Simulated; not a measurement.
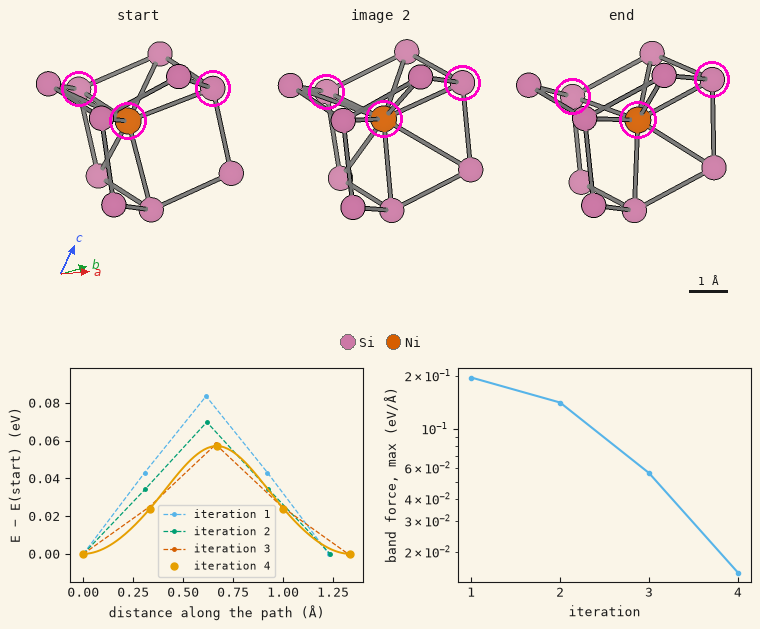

NEB run on a defect cell of composition Si₁₆Ni (17 atoms in the cell). Images are numbered from 0 (start) to 4 (end). The plot follows the band through its iterations. A ball-and-stick model of the atoms within 4.0 Å of the middle of the path, seen from a free direction. The atoms that move most are ringed. Bonds to atoms that aren't drawn are left out.

All numbers below come from DFT PBEsol, scalar-relativistic, plane waves, PAW. Settings: plane-wave cutoff 420 eV; k-point mesh 3 × 3 × 3; Gaussian smearing 0.02 eV; 3 movable images; climbing image.

> How did the profile develop, and is the result final?

The run is converged, with reservations. The band converged in 4 iterations. The largest component of the band force went from 0.2 to 0.015 eV/Å. The climbing image converged on the top of the path. Its curvatures weren't checked. The first iteration put the highest image at 0.084 eV. The barrier is about 0.057 eV in both directions, with image 2 at the top; the ends have the same energy.

Limits of the set-up: the periodic images lie only 7.7 Å apart, so the values are limited by the cell's size.

Timing: the PBEsol path search behind this (17 atoms in its input) took 2.2 min of wall time on 4 threads of Arm Neoverse V1, with a peak memory of 1.5 GiB. Launch command: `dft run input.yaml --threads 4 --pin off --max-ram 10240MiB --backend cpu --events-out ev --progress --plain --runs-dir out`. The host was shared with other jobs. The program was a development build.
